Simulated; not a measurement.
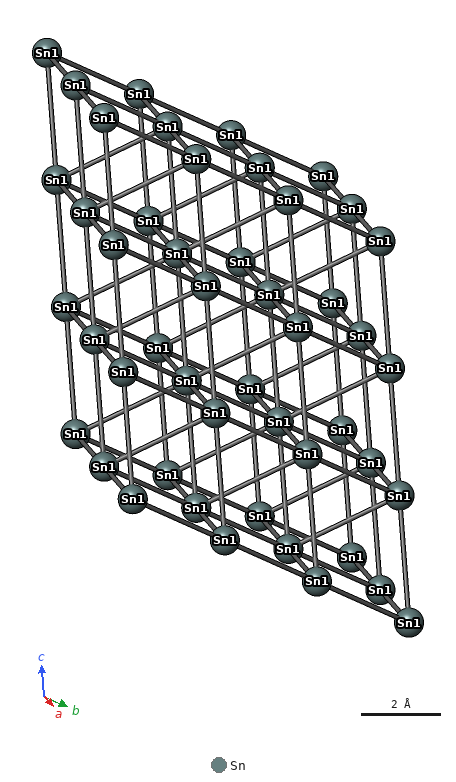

Fig. 1: The structure (ball-and-stick view of the cell of the calculation, repeated 2 × 3 × 3, seen slightly off an axis; atoms are numbered from 1 in the order of the input). An atom can appear more than once, as a periodic image. Near neighbours in the periodic cell (some may lie outside the picture): Sn has 8 Sn at 3.24 Å.

## Two runs on Sn

System: Sn (Im-3m, 1 atom in the cell).
Method of run A: DFT PBEsol, scalar-relativistic, plane waves, PAW, no spin polarisation.

The structure derives from a Materials Project entry. Text and figures count atoms from 1; the logs count them from 0 in places.

The input, run A:
```yaml
crystal:
  lattice:
    - [-1.8723950223, 1.8723950223, 1.8723950223]
    - [1.8723950223, -1.8723950223, 1.8723950223]
    - [1.8723950223, 1.8723950223, -1.8723950223]
  atoms:
    - { symbol: Sn, position: [0.0, 0.0, 0.0] }
basis:
  ecutwfc: 420
kpoints:
  mp_grid: { grid: [22, 22, 22] }
hamiltonian:
  xc: pbesol
scf:
  occupations: { method: gaussian, width: 0.15 }
output:
  forces: true
  stress: true
  eigenvalues: true
```

Launched with:
```bash
dft run input.yaml --threads 2 --pin off --max-ram 5120MiB --backend cpu --events-out ev --progress --plain --runs-dir out
```

Hardware: 2 threads of Intel Xeon @ 2.50GHz (Skylake/Cascade Lake), 189 GiB of memory available, shared host.

Output, shortened to warnings, some set-up lines, iterations and results (run A):
```
Basis set: ecut = 420 eV, 531 PW (Γ), exchange–correlation on 48×48×48 points (8 copies of the dense FFT grid, shifted against one another)
Symmetry: 48 space group operations
k-points: 328 of 10648
Initial density: superposition of atomic densities (neutral atoms: chi_scale 0, normalization atom), corrected by the library's trained network
[...]
SCF iter   1: F=—  HF=-5949.755886 eV  |F-HF|=—  |Δ(HF+E_count)|=         —  Δρ=2.52e-3  dr2=9.79e-4  ethr=1.77e-3  ⟨swp⟩=5.0  Hψ=20980  notcnv=0
SCF iter   2: F=—  HF=-5949.754803 eV  |F-HF|=—  |Δ(HF+E_count)|=   1.08e-3  Δρ=1.35e-3  dr2=3.11e-4  ethr=6.99e-6  ⟨swp⟩=1.8  Hψ=6514  notcnv=0
SCF iter   3: F=—  HF=-5949.754674 eV  |F-HF|=—  |Δ(HF+E_count)|=   1.28e-4  Δρ=3.30e-4  dr2=1.51e-5  ethr=2.22e-6  ⟨swp⟩=2.0  Hψ=5835  notcnv=0
SCF iter   4: F=—  HF=-5949.754654 eV  |F-HF|=—  |Δ(HF+E_count)|=   2.04e-5  Δρ=1.41e-4  dr2=4.62e-6  ethr=1.08e-7  ⟨swp⟩=2.0  Hψ=5838  notcnv=0
SCF iter   5: F=—  HF=-5949.754652 eV  |F-HF|=—  |Δ(HF+E_count)|=   1.42e-6  Δρ=9.32e-5  dr2=2.02e-6  ethr=3.30e-8  ⟨swp⟩=1.2  Hψ=3781  notcnv=0
SCF iter   6: F=—  HF=-5949.754651 eV  |F-HF|=—  |Δ(HF+E_count)|=   1.27e-6  Δρ=2.89e-5  dr2=1.91e-7  ethr=1.44e-8  ⟨swp⟩=2.3  Hψ=5951  notcnv=0
SCF iter   7: F=-5949.754651 eV  HF=-5949.754651 eV  |F-HF|=6.75e-9  |Δ(HF+E_count)|=   1.36e-7  Δρ=4.52e-6  dr2=4.67e-9  ethr=7.14e-10  ⟨swp⟩=5.9  Hψ=16662  notcnv=0
SCF 1 converged in 7 iterations: F = -5949.754651 eV  dr2 = 4.67e-9
SCF converged after 7 iterations
Free energy (F): -5949.754651 eV
Harris-Foulkes:  -5949.754651 eV  (|F-HF|=6.75e-9)
Internal energy: -5949.748830 eV  (E = F + TS)
E sigma→0 (E₀):  -5949.751741 eV
Entropy (-TS):   -0.005821 eV (-5.821 meV/atom)
Fermi energy:    11.208764 eV
--- Per-component energies (eV) ---
  E_band       = -75.526048
  E_kinetic    = 186.788605
  E_local      = -800.624533  (includes V_loc(G=0)·N_el)
  E_nonlocal   = -30.836489
  E_hartree    = 509.515744
  E_xc         = -379.820159
  E_vxc        = -97.513818  (∫ρ·V_xc dr)
  E_paw        = -4063.668924  (= ΣΔE_a)
  E_vpaw       = -352.374418  (= ΣTr[D̂ρ^β])
  E_aug_tail   = -0.000000  (compensation charges beyond the density's cutoff)
  E_ewald      = -1371.387913
  E_core_change = 0.284840  (= ΣΔE_core)
  E_smearing   = -0.005821  (= −TS)
  E_closure    = -0.000000  (closes the sum)
  Σ components = -5949.754651   (vs F -5949.754651, Δ=0.00e0)
--- Forces (eV/Å), atoms counted from 1 ---
  atom   1  Sn    -0.00000000     0.00000000    -0.00000000
  max |Σ_I F_I| component: 1.56e-31 eV/Å
--- Stress (GPa, compression-positive) ---
       -0.344238       0.000000      -0.000000
       -0.000000      -0.344238       0.000000
        0.000000      -0.000000      -0.344238
  P = ⅓ Tr σ = -0.3442 GPa (-3.442 kbar)
```

Run B used a changed input.

The two runs side by side:

| quantity | run A | run B |
| --- | --- | --- |
| outcome | converged | converged |
| free energy per atom (eV) | −5949.7547 | −5949.7535 |
| energy per atom, smearing taken to zero (eV) | −5949.7517 | −5949.7496 |
| gap on the mesh (eV) | 0.00 | 0.00 |
| pressure (GPa) | −0.34 | −0.13 |
| largest force (eV/Å) | 0.000 | 0.000 |
| SCF iterations | 7 | 6 |
| irreducible k-points | 328 | 195 |
| plane waves at Γ | 531 | 531 |
| wall time (shared host) | 6.4 s | 4.2 s |

Which change of the input explains these differences?

The change (lines with − go, lines with + come):
```diff
-  mp_grid: { grid: [22, 22, 22] }
+  mp_grid: { grid: [18, 18, 18] }
```

The free energy of run B is 1.2 meV per atom higher, which measures how much it depends on this numerical setting. The pressure goes from −0.34 to −0.13 GPa. The SCF takes 6 iterations against 7. The irreducible k-points go from 328 to 195. On the same kind of shared host run B took about 0.66 times as long.

Output, shortened to warnings, some set-up lines, iterations and results (run B):
```
Basis set: ecut = 420 eV, 531 PW (Γ), exchange–correlation on 48×48×48 points (8 copies of the dense FFT grid, shifted against one another)
Symmetry: 48 space group operations
k-points: 195 of 5832
Initial density: superposition of atomic densities (neutral atoms: chi_scale 0, normalization atom), corrected by the library's trained network
[...]
SCF iter   1: F=—  HF=-5949.754663 eV  |F-HF|=—  |Δ(HF+E_count)|=         —  Δρ=2.65e-3  dr2=9.88e-4  ethr=1.77e-3  ⟨swp⟩=5.0  Hψ=12448  notcnv=0
SCF iter   2: F=—  HF=-5949.753626 eV  |F-HF|=—  |Δ(HF+E_count)|=   1.04e-3  Δρ=1.43e-3  dr2=3.09e-4  ethr=7.06e-6  ⟨swp⟩=1.8  Hψ=3872  notcnv=0
SCF iter   3: F=—  HF=-5949.753507 eV  |F-HF|=—  |Δ(HF+E_count)|=   1.19e-4  Δρ=3.29e-4  dr2=1.66e-5  ethr=2.21e-6  ⟨swp⟩=2.0  Hψ=3470  notcnv=0
SCF iter   4: F=—  HF=-5949.753484 eV  |F-HF|=—  |Δ(HF+E_count)|=   2.33e-5  Δρ=8.56e-5  dr2=1.45e-6  ethr=1.19e-7  ⟨swp⟩=2.0  Hψ=3472  notcnv=0
SCF iter   5: F=—  HF=-5949.753484 eV  |F-HF|=—  |Δ(HF+E_count)|=   2.62e-7  Δρ=5.24e-5  dr2=5.81e-7  ethr=1.03e-8  ⟨swp⟩=1.1  Hψ=2206  notcnv=0
SCF iter   6: F=-5949.753483 eV  HF=-5949.753483 eV  |F-HF|=1.10e-7  |Δ(HF+E_count)|=   3.50e-7  Δρ=1.82e-5  dr2=7.27e-8  ethr=7.14e-10  ⟨swp⟩=4.0  Hψ=9144  notcnv=0
SCF 1 converged in 6 iterations: F = -5949.753483 eV  dr2 = 7.27e-8
SCF converged after 6 iterations
Free energy (F): -5949.753483 eV
Harris-Foulkes:  -5949.753483 eV  (|F-HF|=1.10e-7)
Internal energy: -5949.745630 eV  (E = F + TS)
E sigma→0 (E₀):  -5949.749557 eV
Entropy (-TS):   -0.007853 eV (-7.853 meV/atom)
Fermi energy:    11.210102 eV
--- Per-component energies (eV) ---
  E_band       = -75.452302
  E_kinetic    = 186.822124
  E_local      = -800.701463  (includes V_loc(G=0)·N_el)
  E_nonlocal   = -30.846759
  E_hartree    = 509.546657
  E_xc         = -379.853993
  E_vxc        = -97.552007  (∫ρ·V_xc dr)
  E_paw        = -4063.609123  (= ΣΔE_a)
  E_vpaw       = -352.279782  (= ΣTr[D̂ρ^β])
  E_aug_tail   = -0.000000  (compensation charges beyond the density's cutoff)
  E_ewald      = -1371.387913
  E_core_change = 0.284840  (= ΣΔE_core)
  E_smearing   = -0.007853  (= −TS)
  E_closure    = -0.000000  (closes the sum)
  Σ components = -5949.753483   (vs F -5949.753483, Δ=0.00e0)
--- Forces (eV/Å), atoms counted from 1 ---
  atom   1  Sn     0.00000000     0.00000000     0.00000000
  max |Σ_I F_I| component: 5.59e-31 eV/Å
--- Stress (GPa, compression-positive) ---
       -0.129075       0.000000      -0.000000
       -0.000000      -0.129075      -0.000000
       -0.000000      -0.000000      -0.129075
  P = ⅓ Tr σ = -0.1291 GPa (-1.291 kbar)
```

For run B: These settings are looser than, or depart from, a standard set-up, so the numbers are not reference values for this system.
